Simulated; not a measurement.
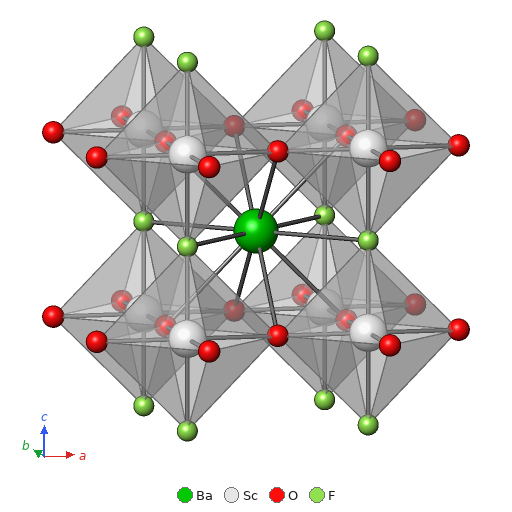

System: BaScO₂F, space group P4/mmm (No. 123). The picture shows the cell.

Starting cell:
```xyz
5
Lattice="4.1924 0.0000 0.0000 0.0000 4.1924 0.0000 0.0000 0.0000 4.1956" Properties=species:S:1:pos:R:3 pbc="T T T"
Ba    2.0962    2.0962    2.0978
Sc    0.0000    0.0000    0.0000
O     2.0962    0.0000    0.0000
O     0.0000    2.0962    0.0000
F     0.0000    0.0000    2.0978
```

Computed with an electronic-structure code: deformation of a crystal at fixed volume, lengths along the axis scaled against those across it, fractional coordinates fixed, by plane-wave density functional theory with PAW datasets, free energies less that of the undisturbed cell; scalar-relativistic. Level: PBE, no spin polarisation.

wave cutoff 420 eV; k mesh 6×6×6; occupations Gaussian; smearing width 0.05 eV; k shift (0, 0, 0) (mesh steps); start relaxed; path tetragonal; axis direction (0, 0, 1) (Cartesian unit vector).

Describe the result: the energy change against relative axial ratio. The relative axial ratio takes the values 0.80, 0.85, 0.92, 0.96, 1.00, 1.05, 1.10, 1.20, 1.30.

The energy change is 334 meV/atom at relative axial ratio 0.80 and 349 meV/atom at 1.30; the lowest computed point is at relative axial ratio 1.00 (0 meV/atom), in a single well.

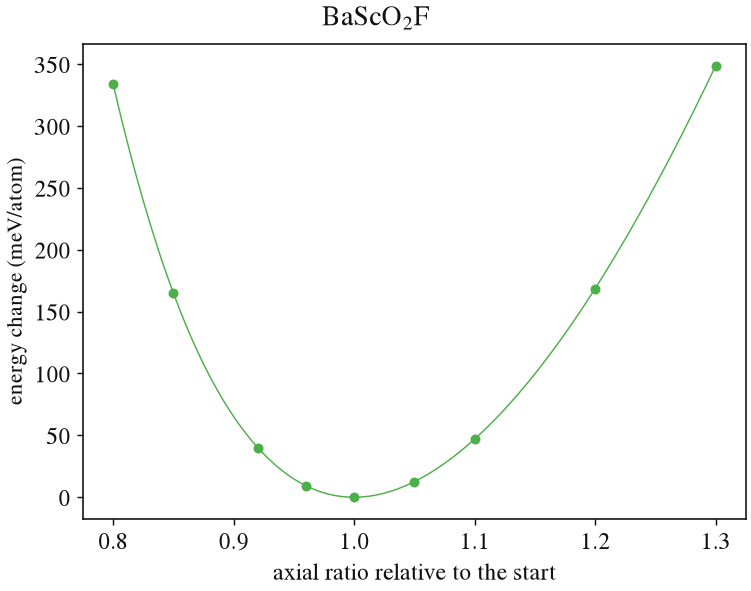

Note: the atomic fractions, and in a volume scan the shape, are frozen while scaling, which makes layered, chain and framework solids too stiff.

Time and hardware: 9 of the runs behind this (PBE single point; inputs of 5 atoms) needed 2.3 to 3 s of wall time each (median 2.4 s), on one thread of Intel Xeon 6975P-C (Granite Rapids). Launch command: `dft run input.yaml --threads 1 --pin off --max-ram 2560MiB --backend cpu --events-out ev --progress --plain --runs-dir out`. The hosts were shared, and the program was a development build.
